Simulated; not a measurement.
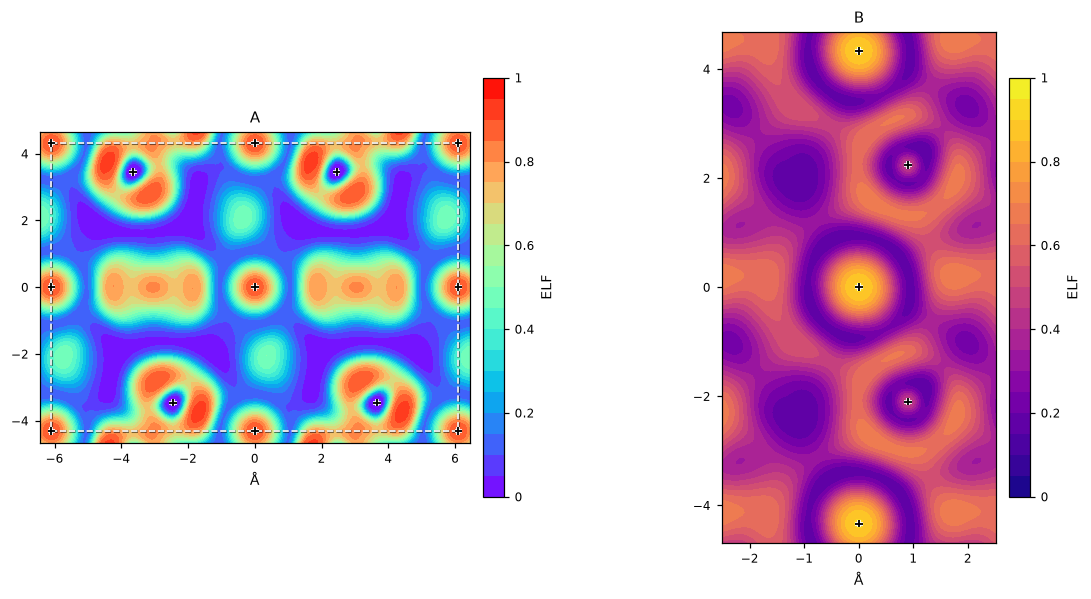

The electron localisation function of 2 systems, each on a plane through atoms (crosses mark nuclei in the plane).

These are results of DFT PBE+U, scalar-relativistic, plane waves, PAW, not measurements.

System 1: MnS2, the (101) plane of the cell of the magnetic structure. Space group Pa-3; computed pressure about 3 GPa in this cell; Hubbard U of 4 eV on Mn d only; spin-polarised.

System 2: MnSi, the (100) plane of the conventional cell. Space group P2₁3; computed pressure about 35 GPa in this cell; Hubbard U of 1 eV on Mn d only; spin-polarised.

**Match each panel to its system.**

Panel A is system 1, MnS2: the plane holds Mn and S. Mn–S (2.59 Å): the ELF peaks at about 0.95 in the valence shell of S, 0.8 Å from its nucleus, and is about 0.50 at the midpoint. Panel B is system 2, MnSi: the plane holds Mn and Si. Mn–Si (2.28 Å): the ELF peaks at about 0.65 in the valence shell of Si, 0.9 Å from its nucleus, and is about 0.40 at the midpoint.

Of two timed runs behind this (PBE+U single point; inputs of 8 to 24 atoms), the shorter needed 34 s of wall time and the longer 57 s, on 4 to 8 threads of Arm Neoverse V1 or Arm Neoverse V2. The hosts were shared with other jobs. The program was a development build.
